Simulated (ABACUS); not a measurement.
**Band-structure run, with input and output: ZnS (part 1 of 2)**

- system: ZnS (P6₃mc, 4 atoms in the cell)
- method: Kohn-Sham DFT of a periodic cell, r2SCAN, SG15 ONCV 1.2 PBE, no spin polarisation (ABACUS 3.10.1)

The structure derives from an entry of the Crystallography Open Database. It belongs to a series of runs on one base structure; here: bands on the converged density.

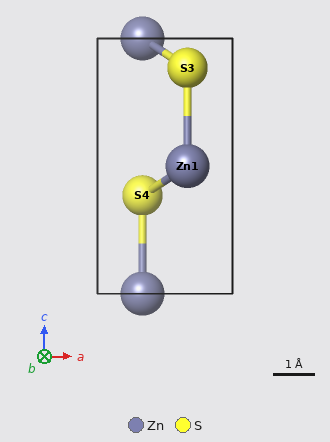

Figure 1. The input geometry (ball-and-stick view of the cell of the calculation, along the b axis; atoms are numbered from 1 in the order of the input). Near neighbours in the crystal (not all of them lie inside the picture): Zn has 4 S at 2.31 to 2.40 Å; S has 4 Zn at 2.31 to 2.40 Å.

### Summary

| quantity | value |
| --- | --- |
| outcome | converged |
| space group (tolerance 0.01 Å) | P6₃mc (186) |
| electrons treated | 52 |
| Fermi energy of the self-consistent step | 8.836 eV |
| gap on the band path | 2.76 eV |
| hardware | 4 threads of AMD EPYC (Zen 3), 16 GiB of memory available, shared host |

### Input file
```
INPUT_PARAMETERS
suffix              ZnS
calculation         nscf
basis_type          pw
pseudo_dir          ./
symmetry            -1
dft_functional      MGGA_X_R2SCAN+MGGA_C_R2SCAN
ecutwfc             97.0
pseudo_rcut         10
nspin               1
nbands              38
ks_solver           dav
smearing_method     fd
smearing_sigma      0.00367493
scf_thr             1e-08
scf_nmax            100
mixing_type         broyden
mixing_beta         0.7
mixing_tau          1
init_chg            file
pw_diag_thr         1e-07
out_band            1
kpar                4
```

### File STRU
```
ATOMIC_SPECIES
Zn 65.3800 Zn_ONCV_PBE-1.2.upf
S 32.0600 S_ONCV_PBE-1.2.upf

LATTICE_CONSTANT
1.8897261246

LATTICE_VECTORS
3.8110000000 0.0000000000 0.0000000000
-1.9055000000 3.3004228138 0.0000000000
0.0000000000 0.0000000000 6.2340000000

ATOMIC_POSITIONS
Direct

Zn
0.0
2
0.6666666667 0.3333333333 0.5000000000 1 1 1
0.3333333333 0.6666666667 0.0000000000 1 1 1

S
0.0
2
0.6666666667 0.3333333333 0.8850000000 1 1 1
0.3333333333 0.6666666667 0.3850000000 1 1 1
```

### File KPT
```
K_POINTS
12
Line
0.00000000 0.00000000 0.00000000 10 // G
0.50000000 0.00000000 0.00000000 10 // M
0.33333333 0.33333333 0.00000000 10 // K
0.00000000 0.00000000 0.00000000 10 // G
0.00000000 0.00000000 0.50000000 10 // A
0.50000000 0.00000000 0.50000000 10 // L
0.33333333 0.33333333 0.50000000 10 // H
0.00000000 0.00000000 0.50000000 1 // A
0.50000000 0.00000000 0.50000000 10 // L
0.50000000 0.00000000 0.00000000 1 // M
0.33333333 0.33333333 0.00000000 10 // K
0.33333333 0.33333333 0.50000000 1 // H
```

Launch command:
```bash
OMP_NUM_THREADS=1 mpirun -np 4 abacus > log
```

### What the program printed
```
ABACUS v3.10.1

               Atomic-orbital Based Ab-initio Computation at UStc

 ------------------------------------------------------------------------------------

 READING GENERAL INFORMATION
                           global_out_dir = OUT.ZnS/
                           global_in_card = INPUT
                               pseudo_dir = ./
                              orbital_dir =
                                    DSIZE = 4
                                    GSIZE = 1

 READING UNITCELL INFORMATION
                                    ntype = 2
                  lattice constant (Bohr) = 1.88973
              lattice constant (Angstrom) = 1

 READING ATOM TYPE 1
                               atom label = Zn
                      L=0, number of zeta = 1
                      L=1, number of zeta = 1
                      L=2, number of zeta = 1
             number of atom for this type = 2

 READING ATOM TYPE 2
                               atom label = S
                      L=0, number of zeta = 1
                      L=1, number of zeta = 1
                      L=2, number of zeta = 1
             number of atom for this type = 2

                        TOTAL ATOM NUMBER = 4
DIRECT COORDINATES
    atom                   x                   y                   z     mag                  vx                  vy                  vz
taud_Zn1            0.6666666667        0.3333333333        0.5000000000  0.0000        0.0000000000        0.0000000000        0.0000000000
taud_Zn2            0.3333333333        0.6666666667        0.0000000000  0.0000        0.0000000000        0.0000000000        0.0000000000
taud_S1            0.6666666667        0.3333333333        0.8850000000  0.0000        0.0000000000        0.0000000000        0.0000000000
taud_S2            0.3333333333        0.6666666667        0.3850000000  0.0000        0.0000000000        0.0000000000        0.0000000000

                          Volume (Bohr^3) = 529.142
                             Volume (A^3) = 78.4106

 Lattice vectors: (Cartesian coordinate: in unit of a_0)
               +3.811                  +0                  +0
              -1.9055            +3.30042                  +0
                   +0                  +0              +6.234
 Reciprocal vectors: (Cartesian coordinate: in unit of 2 pi/a_0)
            +0.262398           +0.151496                  -0
                   -0           +0.302991                  -0
                   +0                  -0           +0.160411
 The esolver type has been set to : ksdft_pw

                PAO radial cut off (Bohr) = 10

 Read in pseudopotential file is Zn_ONCV_PBE-1.2.upf
                     pseudopotential type = NC
          exchange-correlation functional = PBE
                 nonlocal core correction = 0
                        valence electrons = 20
                                     lmax = 2
                           number of zeta = 0
                     number of projectors = 6
                           L of projector = 0
                           L of projector = 0
                           L of projector = 1
                           L of projector = 1
                           L of projector = 2
                           L of projector = 2
 XC functional updated to : MGGA_X_R2SCAN+MGGA_C_R2SCAN
          exchange-correlation functional = MGGA_X_R2SCAN+MGGA_C_R2SCAN
                PAO radial cut off (Bohr) = 10

 Read in pseudopotential file is S_ONCV_PBE-1.2.upf
                     pseudopotential type = NC
          exchange-correlation functional = PBE
                 nonlocal core correction = 0
                        valence electrons = 6
                                     lmax = 1
                           number of zeta = 0
                     number of projectors = 4
                           L of projector = 0
                           L of projector = 0
                           L of projector = 1
                           L of projector = 1
 XC functional updated to : MGGA_X_R2SCAN+MGGA_C_R2SCAN
          exchange-correlation functional = MGGA_X_R2SCAN+MGGA_C_R2SCAN
     initial pseudo atomic orbital number = 0

 SETUP THE ELECTRONS NUMBER
            electron number of element Zn = 20
      total electron number of element Zn = 40
             electron number of element S = 6
       total electron number of element S = 12
            AUTOSET number of electrons:  = 52
                           occupied bands = 26
                                   NBANDS = 38
                                   NLOCAL = 36

%%%%%%%%%%%%%%%%%%%%%%%%%%%%%%%%%%%%%%%%%%%%%%%%%%%%%%%%%%%%%%%%%%%%%%%%%%%%%%%%%%%%%%%%%%%%%%%%%%%%%%%%%%
 Warning: the number of valence electrons in pseudopotential > 12 for Zn: [Ar] 3d10 4s2
 Pseudopotentials with additional electrons can yield (more) accurate outcomes, but may be less efficient.
 If you're confident that your chosen pseudopotential is appropriate, you can safely ignore this warning.
%%%%%%%%%%%%%%%%%%%%%%%%%%%%%%%%%%%%%%%%%%%%%%%%%%%%%%%%%%%%%%%%%%%%%%%%%%%%%%%%%%%%%%%%%%%%%%%%%%%%%%%%%%

 SETUP THE PLANE WAVE BASIS
 energy cutoff for charge/potential (unit:Ry) = 388
            fft grid for charge/potential = [ 45, 45, 75 ]
                        fft grid division = [ 1, 1, 1 ]
        big fft grid for charge/potential = [ 45, 45, 75 ]
                                     nbxx = 151875
                                     nrxx = 151875

 SETUP PLANE WAVES FOR CHARGE/POTENTIAL
                    number of plane waves = 68317
                         number of sticks = 1393

 PARALLEL PW FOR CHARGE/POTENTIAL
     PROC   COLUMNS(POT)             PW
        1           1393          68317
 --------------- sum -------------------
        1           1393          68317
                            number of |g| = 3059
                                  max |g| = 35.0924
                                  min |g| = 0

----------- Double Check Mixing Parameters Begin ------------
mixing_type: broyden
mixing_beta: 0.7
mixing_gg0: 1
mixing_gg0_min: 0.1
mixing_ndim: 8
----------- Double Check Mixing Parameters End ------------

 SETUP K-POINTS
                                    nspin = 1
                                   nkstot = 93
K-POINTS DIRECT COORDINATES
 KPOINTS    DIRECT_X    DIRECT_Y    DIRECT_Z  WEIGHT
       1  0.00000000  0.00000000  0.00000000  1.0000
       2  0.05000000  0.00000000  0.00000000  1.0000
       3  0.10000000  0.00000000  0.00000000  1.0000
       4  0.15000000  0.00000000  0.00000000  1.0000
       5  0.20000000  0.00000000  0.00000000  1.0000
       6  0.25000000  0.00000000  0.00000000  1.0000
       7  0.30000000  0.00000000  0.00000000  1.0000
       8  0.35000000  0.00000000  0.00000000  1.0000
       9  0.40000000  0.00000000  0.00000000  1.0000
      10  0.45000000  0.00000000  0.00000000  1.0000
      11  0.50000000  0.00000000  0.00000000  1.0000
      12  0.48333333  0.03333333  0.00000000  1.0000
      13  0.46666667  0.06666667  0.00000000  1.0000
      14  0.45000000  0.10000000  0.00000000  1.0000
      15  0.43333333  0.13333333  0.00000000  1.0000
      16  0.41666666  0.16666666  0.00000000  1.0000
      17  0.40000000  0.20000000  0.00000000  1.0000
      18  0.38333333  0.23333333  0.00000000  1.0000
      19  0.36666666  0.26666666  0.00000000  1.0000
      20  0.35000000  0.30000000  0.00000000  1.0000
      21  0.33333333  0.33333333  0.00000000  1.0000
      22  0.30000000  0.30000000  0.00000000  1.0000
      23  0.26666666  0.26666666  0.00000000  1.0000
      24  0.23333333  0.23333333  0.00000000  1.0000
      25  0.20000000  0.20000000  0.00000000  1.0000
      26  0.16666666  0.16666666  0.00000000  1.0000
      27  0.13333333  0.13333333  0.00000000  1.0000
      28  0.10000000  0.10000000  0.00000000  1.0000
      29  0.06666667  0.06666667  0.00000000  1.0000
      30  0.03333333  0.03333333  0.00000000  1.0000
[... 63 further k points ...]

           k-point number in this process = 24
       minimum distributed K point number = 23

[... K-POINTS CARTESIAN COORDINATES: 24 rows ...]

[... K-POINTS DIRECT COORDINATES: 24 rows ...]

 SETUP PLANE WAVES FOR WAVE FUNCTIONS
     energy cutoff for wavefunc (unit:Ry) = 97
              fft grid for wave functions = [ 45, 45, 75 ]
                    number of plane waves = 10125
                         number of sticks = 379

 PARALLEL PW FOR WAVE FUNCTIONS
     PROC   COLUMNS(POT)             PW
        1            379          10125
 --------------- sum -------------------
        1            379          10125

 SETUP NONLOCAL PSEUDOPOTENTIALS IN PLANE WAVE BASIS
 Zn non-local projectors:
 projector 1 L=0
 projector 2 L=0
 projector 3 L=1
 projector 4 L=1
 projector 5 L=2
 projector 6 L=2
 S non-local projectors:
 projector 1 L=0
 projector 2 L=0
 projector 3 L=1
 projector 4 L=1
      TOTAL NUMBER OF NONLOCAL PROJECTORS = 52

 Init Non-Local PseudoPotential table :
 Init Non-Local-Pseudopotential done.

                                     npwx = 8593

 -------------------------------------------
 NONSELF-CONSISTENT
 -------------------------------------------
                                 init_chg = file
 try to read charge from file
 Read in the charge density: OUT.ZnS//ZnS-CHARGE-DENSITY.restart
 try to read kinetic energy density from file
 Read in the kinetic energy density: OUT.ZnS//ZnS-TAU-DENSITY.restart

 PW ALGORITHM --------------- ION=   1  ELEC=   1--------------------------------

 k(1/93) Iter steps (avg)=24 threshold=1e-07
 k(2/93) Iter steps (avg)=33 threshold=1e-07
 k(3/93) Iter steps (avg)=25 threshold=1e-07
 k(4/93) Iter steps (avg)=27 threshold=1e-07
 k(5/93) Iter steps (avg)=24 threshold=1e-07
 k(6/93) Iter steps (avg)=25 threshold=1e-07
 k(7/93) Iter steps (avg)=31 threshold=1e-07
 k(8/93) Iter steps (avg)=24 threshold=1e-07
 k(9/93) Iter steps (avg)=19 threshold=1e-07
 k(10/93) Iter steps (avg)=19 threshold=1e-07
 k(11/93) Iter steps (avg)=28 threshold=1e-07
 k(12/93) Iter steps (avg)=28 threshold=1e-07
 k(13/93) Iter steps (avg)=26 threshold=1e-07
 k(14/93) Iter steps (avg)=22 threshold=1e-07
 k(15/93) Iter steps (avg)=22 threshold=1e-07
 k(16/93) Iter steps (avg)=19 threshold=1e-07
 k(17/93) Iter steps (avg)=20 threshold=1e-07
 k(18/93) Iter steps (avg)=19 threshold=1e-07
 k(19/93) Iter steps (avg)=17 threshold=1e-07
 k(20/93) Iter steps (avg)=16 threshold=1e-07
 k(21/93) Iter steps (avg)=18 threshold=1e-07
 k(22/93) Iter steps (avg)=19 threshold=1e-07
 k(23/93) Iter steps (avg)=27 threshold=1e-07
 k(24/93) Iter steps (avg)=28 threshold=1e-07
[... levels at 24 k points of this process ...]

 Density error is 0.00000000000
                          Error Threshold = 1.00000000000e-07
----------------------------------------------------------
     Energy           Rydberg                 eV
```
